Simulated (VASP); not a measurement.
**Electronic-structure run, with input and output: InSb**

InSb (F-43m, 2 atoms in the cell), computed with Kohn-Sham DFT of a periodic cell, PBE, VASP PAW PBE potentials, recommended, no spin polarisation (VASP 6.6.1).

The structure derives from an entry of the Crystallography Open Database.

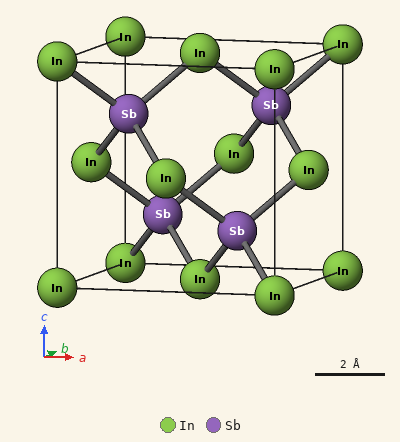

*The structure as given in the input (ball-and-stick view of the cell 4 times as large as that of the calculation, set on its symmetry axes, seen slightly off an axis).*

Near neighbours in the crystal (not all of them lie inside the picture): In has 4 Sb at 2.89 Å; Sb has 4 In at 2.89 Å.

INCAR:
```
  PREC = Accurate
  ENCUT = 520
  EDIFF = 1E-7
  ISMEAR = 0
  SIGMA = 1.0
  LREAL = False
  LASPH = True
  NELM = 80
  ALGO = Normal
  ISIF = 2
  LWAVE = False
  LCHARG = False
  GGA = PE
```

KPOINTS:
```
Automatic mesh
0
Gamma
  8 8 8
```

KPOINTS_OPT:
```
path GXWKGLUWLK,UX
10
line-mode
reciprocal
 0.0000000000  0.0000000000  0.0000000000  G
 0.5000000000  0.0000000000  0.5000000000  X

 0.5000000000  0.0000000000  0.5000000000  X
 0.5000000000  0.2500000000  0.7500000000  W

 0.5000000000  0.2500000000  0.7500000000  W
 0.3750000000  0.3750000000  0.7500000000  K

 0.3750000000  0.3750000000  0.7500000000  K
 0.0000000000  0.0000000000  0.0000000000  G

 0.0000000000  0.0000000000  0.0000000000  G
 0.5000000000  0.5000000000  0.5000000000  L

 0.5000000000  0.5000000000  0.5000000000  L
 0.6250000000  0.2500000000  0.6250000000  U

 0.6250000000  0.2500000000  0.6250000000  U
 0.5000000000  0.2500000000  0.7500000000  W

 0.5000000000  0.2500000000  0.7500000000  W
 0.5000000000  0.5000000000  0.5000000000  L

 0.5000000000  0.5000000000  0.5000000000  L
 0.3750000000  0.3750000000  0.7500000000  K

 0.6250000000  0.2500000000  0.6250000000  U
 0.5000000000  0.0000000000  0.5000000000  X
```

POSCAR:
```
InSb                                    
1.0
    0.0000000000      3.3345494807      3.3345494807
    3.3345494807      0.0000000000      3.3345494807
    3.3345494807      3.3345494807      0.0000000000
  In              Sb            
     1     1
Direct
     0.0000000000000000    0.0000000000000000    0.0000000000000000
     0.2500000000000000    0.2500000000000000    0.2500000000000000
```

Hardware: 1 thread of Intel Xeon (Granite Rapids), 64 GiB of memory available, shared host.

Run as:
```bash
cat potpaw_PBE.64/In_d/POTCAR potpaw_PBE.64/Sb/POTCAR > POTCAR
mpirun -np 1 vasp_std > vasp.out
```

OSZICAR:
```
N       E                     dE             d eps       ncg     rms          rms(c)
DAV:   1     0.110971881588E+03    0.11097E+03   -0.80386E+03   754   0.134E+03
DAV:   2     0.911422607571E+00   -0.11006E+03   -0.10728E+03   794   0.305E+02
DAV:   3    -0.687736410862E+01   -0.77888E+01   -0.76823E+01   989   0.875E+01
DAV:   4    -0.709023437483E+01   -0.21287E+00   -0.21274E+00   893   0.171E+01
DAV:   5    -0.710056317158E+01   -0.10329E-01   -0.10328E-01  1101   0.324E+00    0.358E+00
DAV:   6    -0.702151258051E+01    0.79051E-01   -0.15889E-01  1001   0.647E+00    0.207E+00
DAV:   7    -0.701310966258E+01    0.84029E-02   -0.59612E-02   955   0.255E+00    0.580E-01
DAV:   8    -0.701404414376E+01   -0.93448E-03   -0.64992E-03   993   0.106E+00    0.200E-01
DAV:   9    -0.701455384811E+01   -0.50970E-03   -0.72170E-04   844   0.281E-01    0.635E-02
DAV:  10    -0.701463662884E+01   -0.82781E-04   -0.64023E-05   939   0.552E-02    0.238E-02
DAV:  11    -0.701467681198E+01   -0.40183E-04   -0.67010E-05   809   0.519E-02    0.146E-02
DAV:  12    -0.701467793458E+01   -0.11226E-05   -0.86682E-07   937   0.778E-03    0.406E-03
DAV:  13    -0.701467841802E+01   -0.48344E-06   -0.17105E-06   799   0.881E-03    0.306E-03
DAV:  14    -0.701467831748E+01    0.10054E-06   -0.34115E-08   692   0.187E-03    0.101E-03
DAV:  15    -0.701467835734E+01   -0.39863E-07   -0.19282E-08   447   0.191E-03
   1 F= -.70146784E+01 E0= -.68999643E+01  d E =-.229428E+00
       N       E                     dE             ncg
DAV:   1     0.351351012380E+03   -0.13097E+05      762
DAV:   2    -0.276600761773E+04   -0.31174E+04      784
DAV:   3    -0.297373591700E+04   -0.20773E+03      974
DAV:   4    -0.297952062140E+04   -0.57847E+01      916
DAV:   5    -0.297978872541E+04   -0.26810E+00     1081
DAV:   6    -0.297979491656E+04   -0.61912E-02      932
DAV:   7    -0.297979512587E+04   -0.20931E-03     1122
DAV:   8    -0.297979512961E+04   -0.37422E-05      943
DAV:   9    -0.297979512968E+04   -0.70826E-07      582
       N       E                     dE             ncg
DAV:   1     0.619672539439E+03   -0.89364E+04      754
DAV:   2    -0.261669795155E+04   -0.32364E+04      779
DAV:   3    -0.285733290981E+04   -0.24063E+03     1004
DAV:   4    -0.286399512885E+04   -0.66622E+01      860
DAV:   5    -0.286429580758E+04   -0.30068E+00     1131
DAV:   6    -0.286430405196E+04   -0.82444E-02      897
DAV:   7    -0.286430430944E+04   -0.25747E-03     1146
DAV:   8    -0.286430431385E+04   -0.44138E-05      888
DAV:   9    -0.286430431393E+04   -0.76097E-07      625
       N       E                     dE             ncg
DAV:   1     0.257867358494E+03   -0.15028E+05      754
DAV:   2    -0.279660388107E+04   -0.30545E+04      819
DAV:   3    -0.300309260809E+04   -0.20649E+03      914
DAV:   4    -0.300923307120E+04   -0.61405E+01     1014
DAV:   5    -0.300943785131E+04   -0.20478E+00     1015
DAV:   6    -0.300944311139E+04   -0.52601E-02     1040
DAV:   7    -0.300944326267E+04   -0.15128E-03     1028
DAV:   8    -0.300944326547E+04   -0.28017E-05     1018
DAV:   9    -0.300944326553E+04   -0.55345E-07      572
       N       E                     dE             ncg
DAV:   1     0.804993628701E+04   -0.71826E+04      338
DAV:   2     0.666377891567E+04   -0.13862E+04      348
DAV:   3     0.657469864888E+04   -0.89080E+02      448
DAV:   4     0.657227485916E+04   -0.24238E+01      432
DAV:   5     0.657214567913E+04   -0.12918E+00      525
DAV:   6     0.657214210535E+04   -0.35738E-02      440
DAV:   7     0.657214196283E+04   -0.14251E-03      513
DAV:   8     0.657214196092E+04   -0.19175E-05      455
DAV:   9     0.657214196089E+04   -0.29890E-07      329
```

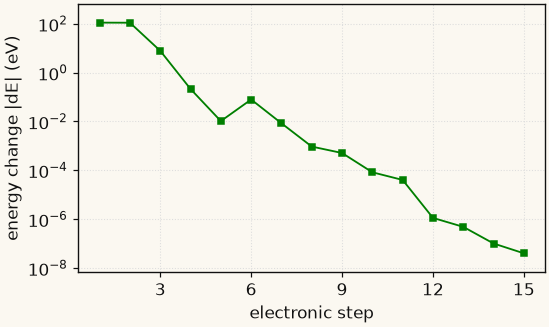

*Convergence of the self-consistent field: energy change |dE| against the electronic step.*

It takes 15 electronic steps. The density is held fixed in the first few steps, and dE rises again when its update begins.

Parts of OUTCAR:
```
PREC = Accurate
   ENCUT = 520
   EDIFF = 1E-7
   ISMEAR = 0
   LREAL = False
   LASPH = True
   NELM = 80
   ISIF = 2
   GGA = PE

 ion  position               nearest neighbor table
   1  0.000  0.000  0.000-   2 2.89   2 2.89   2 2.89   2 2.89
   2  0.250  0.250  0.250-   1 2.89   1 2.89   1 2.89   1 2.89

  LATTYP: Found a face centered cubic cell.
 ALAT       =     6.6690989614

  Lattice vectors:

 A1 = (   0.0000000000,   3.3345494807,   3.3345494807)
 A2 = (   3.3345494807,   0.0000000000,   3.3345494807)
 A3 = (   3.3345494807,   3.3345494807,   0.0000000000)

Analysis of symmetry for initial positions (statically):
=====================================================================
 Subroutine PRICEL returns:
 Original cell was already a primitive cell.

 Routine SETGRP: Setting up the symmetry group for a
 face centered cubic supercell.

 Subroutine GETGRP returns: Found 24 space group operations
 (whereof 24 operations were pure point group operations)
 out of a pool of 48 trial point group operations.

The static configuration has the point symmetry T_d .

Analysis of symmetry for dynamics (positions and initial velocities):
=====================================================================
 Subroutine PRICEL returns:
 Original cell was already a primitive cell.

 Routine SETGRP: Setting up the symmetry group for a
 face centered cubic supercell.

 Subroutine GETGRP returns: Found 24 space group operations
 (whereof 24 operations were pure point group operations)
 out of a pool of 48 trial point group operations.

The dynamic configuration has the point symmetry T_d .

 Subroutine INISYM returns: Found 24 space group operations
 (whereof 24 operations are pure point group operations),
 and found     1 'primitive' translations

----------------------------------------------------------------------------------------

                                     Primitive cell

  volume of cell :      74.1552

  direct lattice vectors                    reciprocal lattice vectors
     0.000000000  3.334549481  3.334549481    -0.149945293  0.149945293  0.149945293
     3.334549481  0.000000000  3.334549481     0.149945293 -0.149945293  0.149945293
     3.334549481  3.334549481  0.000000000     0.149945293  0.149945293 -0.149945293

  length of vectors
     4.715765100  4.715765100  4.715765100     0.259712866  0.259712866  0.259712866

  position of ions in fractional coordinates (direct lattice)
     0.000000000  0.000000000  0.000000000
     0.250000000  0.250000000  0.250000000

  ion indices of the primitive-cell ions
   primitive index   ion index
                 1           1
                 2           2

----------------------------------------------------------------------------------------

 KPOINTS: Automatic mesh

Automatic generation of k-mesh.
 Grid dimensions read from file:
 generate k-points for:    8    8    8

 Generating k-lattice:

  Cartesian coordinates                     Fractional coordinates (reciprocal lattice)
    -0.018743162  0.018743162  0.018743162     0.125000000  0.000000000  0.000000000
     0.018743162 -0.018743162  0.018743162     0.000000000  0.125000000  0.000000000
     0.018743162  0.018743162 -0.018743162     0.000000000  0.000000000  0.125000000

  Length of vectors
     0.032464108  0.032464108  0.032464108

  Shift w.r.t. Gamma in fractional coordinates (k-lattice)
     0.000000000  0.000000000  0.000000000

 Subroutine IBZKPT returns following result:
 ===========================================

 Found     29 irreducible k-points:

 Following reciprocal coordinates:
            Coordinates               Weight
  0.000000  0.000000  0.000000      1.000000
  0.125000  0.000000  0.000000      8.000000
  0.250000  0.000000  0.000000      8.000000
  0.375000  0.000000  0.000000      8.000000
  0.500000  0.000000  0.000000      4.000000
  0.125000  0.125000  0.000000      6.000000
  0.250000  0.125000  0.000000     24.000000
  0.375000  0.125000  0.000000     24.000000
  0.500000  0.125000  0.000000     24.000000
 -0.375000  0.125000  0.000000     24.000000
 -0.250000  0.125000  0.000000     24.000000
 -0.125000  0.125000  0.000000     12.000000
  0.250000  0.250000  0.000000      6.000000
  0.375000  0.250000  0.000000     24.000000
  0.500000  0.250000  0.000000     24.000000
 -0.375000  0.250000  0.000000     24.000000
 -0.250000  0.250000  0.000000     12.000000
  0.375000  0.375000  0.000000      6.000000
  0.500000  0.375000  0.000000     24.000000
 -0.375000  0.375000  0.000000     12.000000
  0.500000  0.500000  0.000000      3.000000
  0.375000  0.250000  0.125000     24.000000
  0.500000  0.250000  0.125000     48.000000
 -0.375000  0.250000  0.125000     24.000000
 [... further k-points ...]
   k-points           NKPTS =     29   k-points in BZ     NKDIM =     29   number of bands    NBANDS=     13
   number of dos      NEDOS =    301   number of ions     NIONS =      2
   total plane-waves  NPLWV =  46656
   dimension x,y,z NGX =    36 NGY =   36 NGZ =   36
   dimension x,y,z NGXF=    72 NGYF=   72 NGZF=   72
   ions per type =               1   1
   NGX,Y,Z   is equivalent  to a cutoff of  12.69, 12.69, 12.69 a.u.
   NGXF,Y,Z  is equivalent  to a cutoff of  25.38, 25.38, 25.38 a.u.
 SYSTEM =  unknown system
   PREC   = accura    normal or accurate (medium, high low for compatibility)
   ISTART =      0    job   : 0-new  1-cont  2-samecut
   ICHARG =      2    charge: 1-file 2-atom 10-const
   ISPIN  =      1    spin polarized calculation?
   LNONCOLLINEAR =      F non collinear calculations
   LSORBIT =      F    spin-orbit coupling
   LASPH  =      T    aspherical Exc in radial PAW
   ENCUT  =  520.0 eV  38.22 Ry    6.18 a.u.   8.77  8.77  8.77*2*pi/ulx,y,z
   NELM   =     80;   NELMIN=  2; NELMDL= -5     # of ELM steps
   EDIFF  = 0.1E-06   stopping-criterion for ELM
   LREAL  =      F    real-space projection
   EDIFFG = 0.1E-05   stopping-criterion for IOM
   NSW    =      0    number of steps for IOM
   IBRION =     -1    ionic relax: 0-MD 1-quasi-New 2-CG
   NFREE  =      0    steps in history (QN), initial steepest desc. (CG)
   ISIF   =      2    stress and relaxation
   ISYM   =      2    0-nonsym 1-usesym 2-fastsym
   POTIM  = 0.5000    time-step for ionic-motion
   TEBEG  =    0.0;   TEEND  =   0.0 temperature during run
   PSTRESS=    0.0 pullay stress
   NELECT =      18.0000    total number of electrons
   NUPDOWN=      -1.0000    fix difference up-down
   EMIN   =  10.00;   EMAX   =-10.00  energy-range for DOS
   EFERMI =   0.00;   METHOD = LEGACY
   ISMEAR =     0;   SIGMA  =   1.00  broadening in eV -4-tet -1-fermi 0-gaus
   EFERMI_NEDOS =   21; number of points for ismear=-14 and -15
   IALGO  =     38    algorithm
   IMIX   =      4    mixing-type and parameters
     AMIX     =   0.40;   BMIX     =  1.00
     AMIX_MAG =   1.60;   BMIX_MAG =  1.00
  volume/ion in A,a.u.               =      37.08       250.21
  Fermi-wavevector in a.u.,A,eV,Ry     =   1.021218  1.929822 14.189331  1.042886
  Thomas-Fermi vector in A             =   2.154831
   LORBIT       =      0    0 simple, 1 ext, 2 COOP (PROOUT), +10 PAW based schemes
   GGA     = PE    functional components
   LHFCALC =     F    Hartree Fock is set to
   AEXX    =    0.0000 exact exchange contribution
   IVDW    =     0    specifies the selected vdW correction
   LEPSILON=     F    determine dielectric tensor
   LRPA    =     F    only Hartree local field effects (RPA)
 non-spin polarized calculation
 Gauss-broadening in eV      SIGMA  =   1.00
  energy-cutoff  :      520.00
  volume of cell :       74.16
 maximum number of plane-waves:      2012
   NGX = 17   NGY = 17   NGZ = 17

 number of electron      18.0000007 magnetization

 Free energy of the ion-electron system (eV)
  ---------------------------------------------------
  ext. energy  EPLUGINS =         0.00000000
  ---------------------------------------------------
  free energy    TOTEN  =        -7.01467836 eV

  energy without entropy =       -6.78525023  energy(sigma->0) =       -6.89996429

 E-fermi :   4.5104     XC(G=0):  -8.3305     alpha+bet : -9.3857

 val. band max:        4.2129813043   @ k =   0.0000   0.0000   0.0000
 cond. band min:       4.6163332523   @ k =   0.5000   0.0000   0.0000
 fundamental gap:      0.4033519481
 Fermi energy:         4.5103865314

 k-point     1 :       0.0000    0.0000    0.0000
  band No.  band energies     occupation
      1     -10.1958      2.00000
      2     -10.1958      2.00000
      3     -10.1958      2.00000
      4     -10.1314      2.00000
      5     -10.1314      2.00000
      6      -5.9875      2.00000
      7       3.5481      1.82647
      8       4.2130      1.32595
      9       4.2130      1.32595
     10       4.2130      1.32595
     11       7.1928      0.00015
     12       7.1928      0.00015
     13       7.1928      0.00015

 k-point     2 :       0.1250    0.0000    0.0000
  band No.  band energies     occupation
      1     -10.2007      2.00000
      2     -10.1935      2.00000
      3     -10.1935      2.00000
      4     -10.1315      2.00000
      5     -10.1315      2.00000
      6      -5.8637      2.00000
      7       2.2742      1.99844
      8       4.0361      1.49759
      9       4.0361      1.49759
     10       4.9015      0.58014
     11       7.4467      0.00003
     12       7.4467      0.00003
     13       7.4705      0.00003

 k-point     3 :       0.2500    0.0000    0.0000
  band No.  band energies     occupation
      1     -10.2125      2.00000
      2     -10.1883      2.00000
      3     -10.1883      2.00000
      4     -10.1314      2.00000
      5     -10.1314      2.00000
      6      -5.5197      2.00000
      7       0.7249      2.00000
      8       3.6976      1.74963
      9       3.6976      1.74963
     10       4.9104      0.57162
     11       7.8644      0.00000
     12       7.8644      0.00000
     13       8.6716      0.00000

 k-point     4 :       0.3750    0.0000    0.0000
  band No.  band energies     occupation
      1     -10.2241      2.00000
      2     -10.1838      2.00000
      3     -10.1838      2.00000
      4     -10.1306      2.00000
      5     -10.1306      2.00000
      6      -5.0729      2.00000
      7      -0.5064      2.00000
      8       3.4313      1.87301
      9       3.4313      1.87301
     10       4.7028      0.78556
     11       8.0164      0.00000
     12       8.0164      0.00000
     13      10.1356      0.00000

 k-point     5 :       0.5000    0.0000    0.0000
  band No.  band energies     occupation
      1     -10.2289      2.00000
      2     -10.1821      2.00000
      3     -10.1821      2.00000
      4     -10.1301      2.00000
      5     -10.1301      2.00000
      6      -4.8326      2.00000
      7      -1.0163      2.00000
      8       3.3346      1.90366
      9       3.3346      1.90366
     10       4.6163      0.88090
     11       8.0170      0.00000
     12       8.0170      0.00000
     13      10.3350      0.00000

 [... the levels of 18 k-points are left out ...]

 k-point    24 :      -0.3750    0.2500    0.1250
  band No.  band energies     occupation
      1     -10.2361      2.00000
      2     -10.1785      2.00000
      3     -10.1741      2.00000
      4     -10.1341      2.00000
      5     -10.1299      2.00000
      6      -4.5988      2.00000
      7      -1.0294      2.00000
      8       1.8450      1.99984
      9       2.7895      1.98506
     10       6.2791      0.01237
     11       7.6928      0.00001
     12       9.0896      0.00000
     13      10.0986      0.00000

 [... further k-points ...]

------------------------ aborting loop because EDIFF is reached ----------------------------------------

  FORCE on cell =-STRESS in cart. coord.  units (eV):
  Direction    XX          YY          ZZ          XY          YZ          ZX
  --------------------------------------------------------------------------------------
  -------------------------------------------------------------------------------------
  Total       -0.0029021     -0.0029021     -0.0029021      0.0000000      0.0000000      0.0000000
  in kB       -0.0627020     -0.0627020     -0.0627020      0.0000000      0.0000000      0.0000000
  external PRESSURE =      -0.0627020 kB  Pullay stress =       0.0000000 kB

 VOLUME and BASIS-vectors are now :
 -----------------------------------------------------------------------------
  energy-cutoff  :      520.00
  volume of cell :       74.16
      direct lattice vectors                 reciprocal lattice vectors
     0.000000000  3.334549481  3.334549481    -0.149945293  0.149945293  0.149945293
     3.334549481  0.000000000  3.334549481     0.149945293 -0.149945293  0.149945293
     3.334549481  3.334549481  0.000000000     0.149945293  0.149945293 -0.149945293

 POSITION                                       TOTAL-FORCE (eV/Angst)
 -----------------------------------------------------------------------------------
      0.00000      0.00000      0.00000         0.000000      0.000000      0.000000
      1.66727      1.66727      1.66727        -0.000000     -0.000000     -0.000000
 -----------------------------------------------------------------------------------
    total drift:                               -0.000000     -0.000000     -0.000000

  FREE ENERGIE OF THE ION-ELECTRON SYSTEM (eV)
  ---------------------------------------------------
  free  energy   TOTEN  =        -7.0146783573 eV

  energy  without entropy=       -6.7852502311  energy(sigma->0) =       -6.89996429
```

CONTCAR:
```
InSb
   1.00000000000000
     0.0000000000000000    3.3345494806999998    3.3345494806999998
     3.3345494806999998    0.0000000000000000    3.3345494806999998
     3.3345494806999998    3.3345494806999998    0.0000000000000000
  In              Sb
     1     1
Direct
     0.0000000000000000    0.0000000000000000    0.0000000000000000
     0.2500000000000000    0.2500000000000000    0.2500000000000000

  0.00000000E+00  0.00000000E+00  0.00000000E+00
  0.00000000E+00  0.00000000E+00  0.00000000E+00
```

Key numbers:

| quantity | value |
| --- | --- |
| outcome | converged |
| space group (tolerance 0.01 Å) | F-43m (216) |
| electrons treated | 18 |
| free energy | −7.0147 eV |
| Fermi energy of the self-consistent step | 4.510 eV |
| gap on the k-point mesh | none (metallic) |
| gap on the band path | 0.00 eV |
| pressure | −0.01 GPa |
| largest force (length of the vector) | under 0.001 eV/Å |
| wall time | 34 s |
| peak memory | 0.22 GiB |
